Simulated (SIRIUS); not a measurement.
**Ta: 7 runs along one coordinate**

System: Ta (2 atoms in the cell).
Method: Kohn-Sham DFT of a periodic cell, PBEsol, dojo-sr-pbesol-0.4.1-standard, no spin polarisation (SIRIUS 7.12.0).

The 7 runs differ only in the geometry, by an even scaling of the cell at fixed fractional positions. The structure derives from a Materials Project entry.

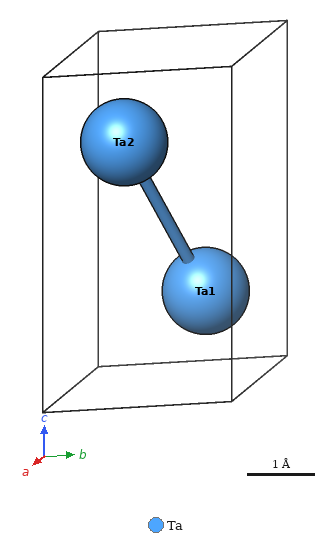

Figure 1. The structure of run 4 (ball-and-stick view of the cell of the calculation, seen slightly off an axis; atoms are numbered from 1 in the order of the input). An atom can appear more than once, as a periodic image.

### Input of run 4
```
{
  "control": {
    "processing_unit": "cpu",
    "verbosity": 2,
    "num_bands_to_print": 21,
    "print_forces": true,
    "print_stress": true
  },
  "parameters": {
    "electronic_structure_method": "pseudopotential",
    "xc_functionals": ["XC_GGA_X_PBE_SOL", "XC_GGA_C_PBE_SOL"],
    "gk_cutoff": 7.7,
    "pw_cutoff": 15.4,
    "ngridk": [11, 11, 5],
    "shiftk": [0, 0, 0],
    "smearing": "fermi_dirac",
    "smearing_width": 0.0018374661,
    "num_bands": 21,
    "num_mag_dims": 0,
    "num_dft_iter": 100,
    "energy_tol": 1e-08,
    "density_tol": 1e-06
  },
  "iterative_solver": {
    "type": "davidson",
    "min_tolerance": 1e-10
  },
  "mixer": {
    "type": "anderson",
    "beta": 0.7,
    "max_history": 8
  },
  "settings": {
    "tol_ne": 1e-10,
    "pseudo_grid_cutoff": 6.5
  },
  "unit_cell": {
    "lattice_vectors": [
      [5.480908876727, 0.0, 0.0],
      [-2.740454438364, 4.746606323076, 0.0],
      [0.0, 0.0, 9.762842944775]
    ],
    "atom_coordinate_units": "lattice",
    "atom_types": ["Ta"],
    "atom_files": {
      "Ta": "Ta.json"
    },
    "atoms": {
      "Ta": [
        [0.3333333333, 0.6666666667, 0.25],
        [0.6666666667, 0.3333333333, 0.75]
      ]
    }
  }
}
```

Command:
```bash
upf_to_json Ta.upf
OMP_NUM_THREADS=1 sirius.scf --input=sirius.json --output=out.json --task=0
```

Lattice vectors (Å) and fractional positions of run 4:
```
   2.900372    0.000000    0.000000
  -1.450186    2.511796    0.000000
   0.000000    0.000000    5.166274
Ta  0.333333  0.666667  0.250000
Ta  0.666667  0.333333  0.750000
```

Run 6 differs from it as follows:
```diff
-      [5.480908876727, 0.0, 0.0],
-      [-2.740454438364, 4.746606323076, 0.0],
-      [0.0, 0.0, 9.762842944775]
+      [5.553034369877, 0.0, 0.0],
+      [-2.776517185033, 4.809068832457, 0.0],
+      [0.0, 0.0, 9.891316137496]
```

### Results, with one run withheld

```csv
run,volume per atom (Å³),"free energy per atom, from the lowest run given (meV)",pressure (GPa)
1,17.689,6.35,4.98
2,18.066,0.00,0.49
3,18.442,3.66,−3.56
4,18.819,16.36,−7.22
5,19.195,37.24,−10.52
6,19.571,?,?
7,19.948,100.44,−16.20
```

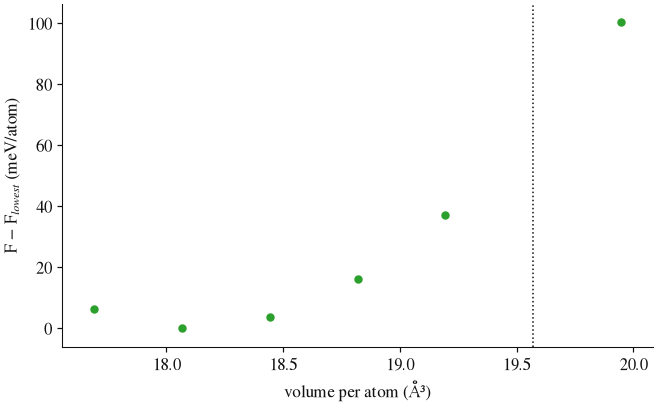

Figure 2. Free energy per atom of the runs given; the dotted line marks run 6.

Estimate the energy of run 6 from the others.

A cubic polynomial in V^(−2/3) (the Birch–Murnaghan form), fitted to the 6 runs given, misses them by at most 0.02 meV per atom. With x = V^(−2/3) − 0.14210 Å⁻², it reads F = 10.268 − 7120.4 x + 1.2273e+06 x² − 4.7597e+05 x³ (meV per atom). At run 6 it gives 65.45 meV per atom, and the run itself gives 65.51. The slope of the fit gives a pressure −dF/dV of −13.49 GPa there, and the run prints −13.51 GPa. The fit has its minimum at 18.110 Å³ per atom, where V d²F/dV² gives 202 GPa. Cell shape and fractional positions are held, so this is the stiffness under even scaling; the relaxed bulk modulus wasn't computed.

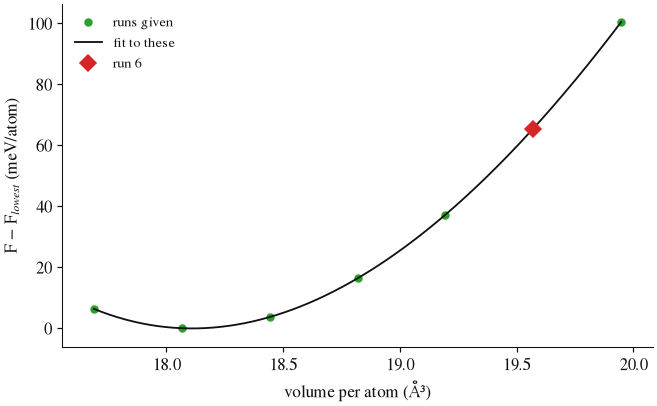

Figure 3. The fit and the withheld run.

### Some lines of the output (run 6)
```
[...]
[find] Free energy (E-TS)             :    -130.13766090 (Ha),    -260.27532179 (Ry)
[find] Efermi                         :       0.62602490
[find] Total energy                   :    -130.13690103 (Ha),    -260.27380207 (Ry)
[find] Free energy (E-TS)             :    -130.13766102 (Ha),    -260.27532204 (Ry)
[find] Efermi                         :       0.62602564
[find] Total energy                   :    -130.13690107 (Ha),    -260.27380213 (Ry)
[find] Free energy (E-TS)             :    -130.13766105 (Ha),    -260.27532211 (Ry)
[find] Total energy                   :    -130.13690108 (Ha),    -260.27380215 (Ry)
[find] Free energy (E-TS)             :    -130.13766106 (Ha),    -260.27532213 (Ry)
[find] Efermi                         :       0.62602575
[find] Total energy                   :    -130.13690108 (Ha),    -260.27380216 (Ry)
[find] Free energy (E-TS)             :    -130.13766107 (Ha),    -260.27532213 (Ry)
[find] Efermi                         :       0.62602566
[find] Free energy (E-TS)             :    -130.13766107 (Ha),    -260.27532214 (Ry)
```

Notes: Spin–orbit coupling is left out, which matters for Ta.

Time and hardware: 7 timed runs behind this (PBEsol single point; inputs of 2 atoms) needed 14 to 17 s of wall time each (median 14 s), on one thread of AMD EPYC 9R45 (Zen 5). The hosts were shared, so the times are rough.
